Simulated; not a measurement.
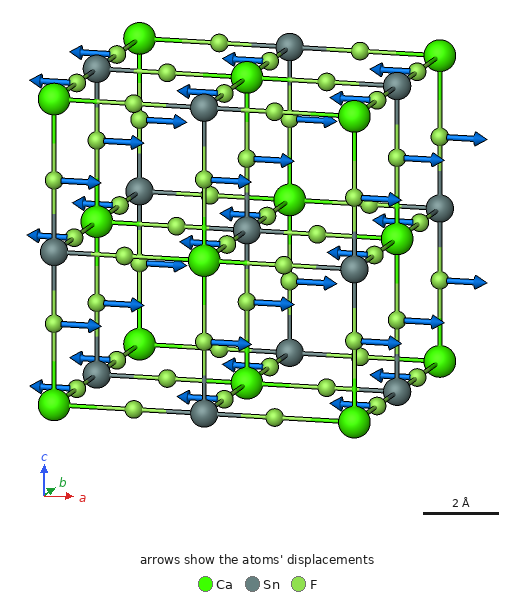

Lattice vibrations of solid CaSnF6, space group Fm-3m (No. 225), at the zone centre. The optical levels lie at 14i (×3), 130 (×3), 181 (×3), 222 (×3), 274 (×3), 474 (×2), 547 (×3), 609 cm⁻¹. One mode is drawn. The blue arrows give the relative displacements of the atoms. Style: ball-and-stick. Shown: the conventional cell (4 times the calculation's cell), slightly off an axis. Lengths and directions refer to the drawn axes.

Computed with an electronic-structure code, DFT PBEsol, scalar-relativistic, plane waves, PAW. Set-up: plane-wave cutoff 420 eV; k-point mesh 6 × 6 × 6; occupations gaussian; smearing width 0.05 eV; no spin polarisation.

Frequencies are those without the non-analytic (LO–TO) term.

Q: To which level does it belong?

A: The level at 130 cm⁻¹. This is the T₂u mode (triply degenerate; one member of the set is drawn), optical level 2 of 8, counted from below, silent by symmetry (neither infrared- nor Raman-active). The Ca and Sn atoms stay at rest; atoms of one kind move against one another, with no net shift of their sublattice; the Ca–F, F–Sn bond lengths don't change to first order, so for these it is a bending, tilting or sliding motion.

Timing: the PBEsol phonon run behind this took 56 s (wall time) on 2 threads of Arm Neoverse V1, with a peak memory of 0.61 GiB. Launch command: `dft run input.yaml --threads 2 --pin off --max-ram 5120MiB --backend cpu --events-out ev --progress --plain --runs-dir out`. The host was shared, and the program was a development build.
